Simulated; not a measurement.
## Electronic structure of W$_{14}$SeS$_{27}$ (cell with a defect) in real space

Input

```
crystal:
  lattice:
    - [-1.5770488198, -8.1945860457, 0.0]
    - [7.885244099, 2.7315286819, 0.0]
    - [0.0, 0.0, 12.1424799523]
  atoms:
    - { symbol: W, position: [0.4761904762, 0.0952380952, 0.7500135161] }
    - { symbol: W, position: [0.619047619, 0.5238095238, 0.7500135161] }
    - { symbol: W, position: [0.1904761905, 0.2380952381, 0.7500135161] }
    - { symbol: W, position: [0.7619047619, 0.9523809524, 0.7500135161] }
    - { symbol: W, position: [0.3333333333, 0.6666666667, 0.7500135161] }
    - { symbol: W, position: [0.9047619048, 0.380952381, 0.7500135161] }
    - { symbol: W, position: [0.0476190476, 0.8095238095, 0.7500135161] }
    - { symbol: W, position: [0.6666666667, 0.3333333333, 0.2499864839] }
    - { symbol: W, position: [0.8095238095, 0.7619047619, 0.2499864839] }
    - { symbol: W, position: [0.380952381, 0.4761904762, 0.2499864839] }
    - { symbol: W, position: [0.9523809524, 0.1904761905, 0.2499864839] }
    - { symbol: W, position: [0.5238095238, 0.9047619048, 0.2499864839] }
    - { symbol: W, position: [0.0952380952, 0.619047619, 0.2499864839] }
    - { symbol: W, position: [0.2380952381, 0.0476190476, 0.2499864839] }
    - { symbol: Se, position: [0.4761904762, 0.0952380952, 0.1203027779] }
    - { symbol: S, position: [0.619047619, 0.5238095238, 0.1203027779] }
    - { symbol: S, position: [0.1904761905, 0.2380952381, 0.1203027779] }
    - { symbol: S, position: [0.7619047619, 0.9523809524, 0.1203027779] }
    - { symbol: S, position: [0.3333333333, 0.6666666667, 0.1203027779] }
    - { symbol: S, position: [0.9047619048, 0.380952381, 0.1203027779] }
    - { symbol: S, position: [0.0476190476, 0.8095238095, 0.1203027779] }
    - { symbol: S, position: [0.6666666667, 0.3333333333, 0.6203295902] }
    - { symbol: S, position: [0.8095238095, 0.7619047619, 0.6203295902] }
    - { symbol: S, position: [0.380952381, 0.4761904762, 0.6203295902] }
    - { symbol: S, position: [0.9523809524, 0.1904761905, 0.6203295902] }
    - { symbol: S, position: [0.5238095238, 0.9047619048, 0.6203295902] }
    - { symbol: S, position: [0.0952380952, 0.619047619, 0.6203295902] }
    - { symbol: S, position: [0.2380952381, 0.0476190476, 0.6203295902] }
    - { symbol: S, position: [0.4761904762, 0.0952380952, 0.3796704098] }
    - { symbol: S, position: [0.619047619, 0.5238095238, 0.3796704098] }
    - { symbol: S, position: [0.1904761905, 0.2380952381, 0.3796704098] }
    - { symbol: S, position: [0.7619047619, 0.9523809524, 0.3796704098] }
    - { symbol: S, position: [0.3333333333, 0.6666666667, 0.3796704098] }
    - { symbol: S, position: [0.9047619048, 0.380952381, 0.3796704098] }
    - { symbol: S, position: [0.0476190476, 0.8095238095, 0.3796704098] }
    - { symbol: S, position: [0.6666666667, 0.3333333333, 0.8796972221] }
    - { symbol: S, position: [0.8095238095, 0.7619047619, 0.8796972221] }
    - { symbol: S, position: [0.380952381, 0.4761904762, 0.8796972221] }
    - { symbol: S, position: [0.9523809524, 0.1904761905, 0.8796972221] }
    - { symbol: S, position: [0.5238095238, 0.9047619048, 0.8796972221] }
    - { symbol: S, position: [0.0952380952, 0.619047619, 0.8796972221] }
    - { symbol: S, position: [0.2380952381, 0.0476190476, 0.8796972221] }
  host:
    lattice:
      - [3.1540976396, 0.0, 0.0]
      - [-1.5770488198, 2.7315286819, 0.0]
      - [0.0, 0.0, 12.1424799523]
    atoms:
      - { symbol: W, position: [0.3333333333, 0.6666666667, 0.7500135161] }
      - { symbol: W, position: [0.6666666667, 0.3333333333, 0.2499864839] }
      - { symbol: S, position: [0.3333333333, 0.6666666667, 0.1203027779] }
      - { symbol: S, position: [0.6666666667, 0.3333333333, 0.6203295902] }
      - { symbol: S, position: [0.3333333333, 0.6666666667, 0.3796704098] }
      - { symbol: S, position: [0.6666666667, 0.3333333333, 0.8796972221] }
basis:
  ecutwfc: 420
  xc_grid: 2
kpoints:
  mp_grid: { grid: [2, 2, 2], shift: [0.0, 0.0, 0.0] }
hamiltonian:
  xc: pbe
  dispersion: d3bj
scf:
  occupations: { method: gaussian, width: 0.01 }
output:
  forces: true
  stress: false
  eigenvalues: true
  charged_corrections:
    defect_position: [0.47619048, 0.0952381, 0.12030278]
    epsilon: [[14.173, 0.0, 0.0], [0.0, 14.173, 0.0], [0.0, 0.0, 6.6586]]
  write_density: true
  write_potential: true
  elf: true
  volumetric_format: npy
relax:
  adjacent_minimum: "off"
  f_tol: 0.025
  max_steps: 45
```

Command:

```sh
dft run input.yaml --threads 4 --pin off --max-ram 10240MiB --backend cpu --events-out ev --progress --plain --runs-dir out
```

The fields are those of the run's last geometry, not of the input's.

All numbers below come from an electronic-structure code, DFT PBE+D3(BJ), scalar-relativistic, plane waves, PAW.

The density is the valence pseudo-density of a PAW calculation; it isn't the true density close to the nuclei.

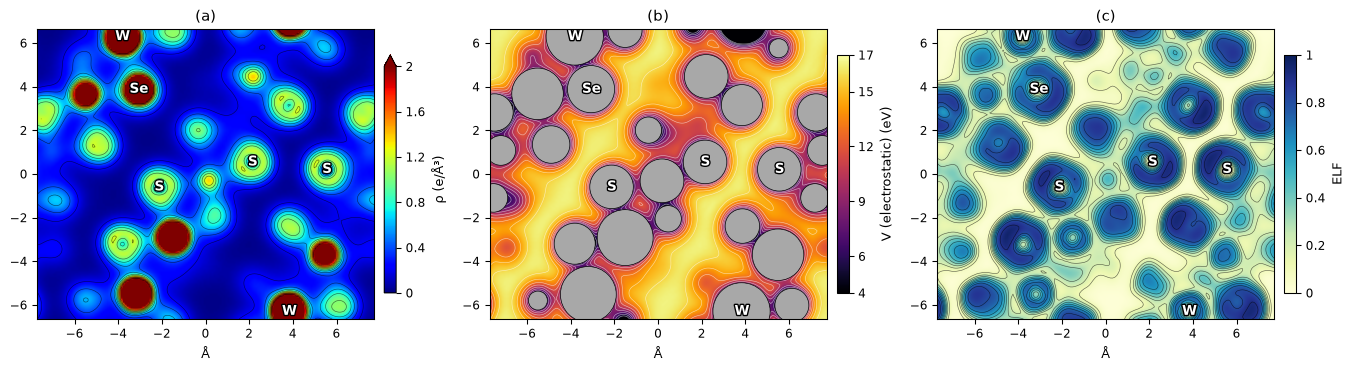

Figure 1. (a) valence pseudo-density; (b) electrostatic potential energy of an electron; (c) electron localisation function on the (111) plane of the calculation cell. Grey discs cover the atomic cores in the potential map.

Read the bonding off the picture.

Answer. The plane passes through W, Se and S nuclei.
Atoms just off the plane (W, 0.3 Å away and S, 0.3 Å away) can leave unmarked features too.
W–Se (2.53 Å): the density is about 0.56 e/Å³ at the midpoint; the ELF is about 0.55 at the midpoint.
Between the atoms the lowest density in this plane is 0.02 e/Å³.
The features right at W lie inside the PAW spheres, where the map follows smoothed inner orbitals and isn't to be read closely.
Outside the cores the potential energy rises away from the atoms and is highest about 2.2 Å from the nearest atoms; its zero is arbitrary.

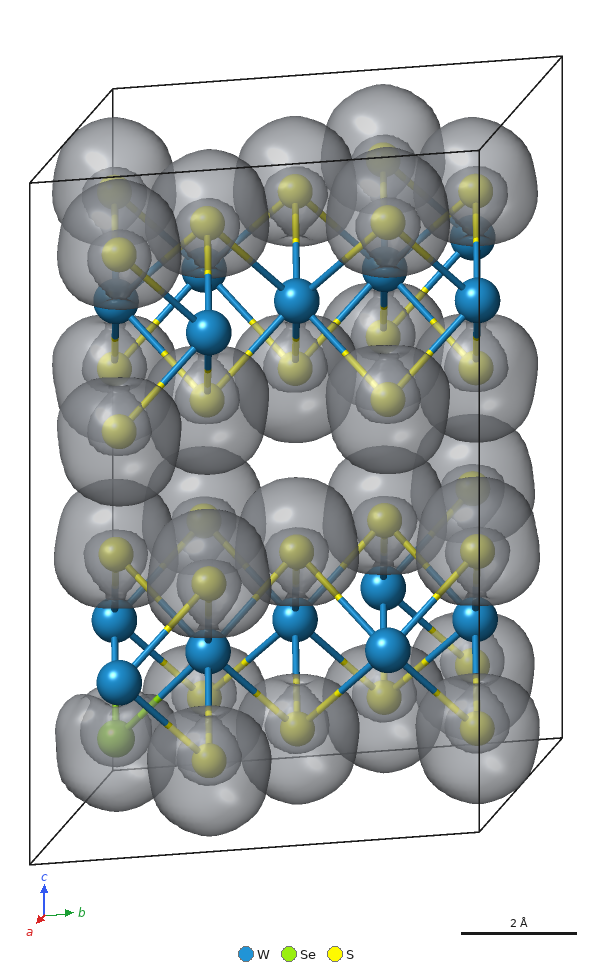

Figure 2. Isosurface of the ELF at 0.7 (grey), seen slightly off an axis. Only the valence region is drawn (cores and ρ < 0.01 e/Å³ removed). Sticks mark near contacts.

Where are the electrons localised?

Answer. The surface consists of 27 regions wrapped around S (the valence shell of each) and one region wrapped around Se (its valence shell), counted in one cell of 42 atoms. Regions shared between cells count once. Along the contacts the grid gives the following. W–S (2.40 Å): the ELF peaks at about 0.85 in the valence shell of S, 0.8 Å from its nucleus, and is about 0.50 at the midpoint.

Metal or insulator at this level of theory?

Answer. It is gapped, with a Kohn–Sham gap of 1.2 eV on the k-point mesh (the band edges may lie off the mesh, which would make the gap smaller).

Time and hardware: a run of the PBE+D3(BJ) relaxation behind this (42 atoms in its input) took 3.3 min of wall time on 4 threads of Arm Neoverse N1, with a peak memory of 3.2 GiB. The machine was shared, and the program was a development build.
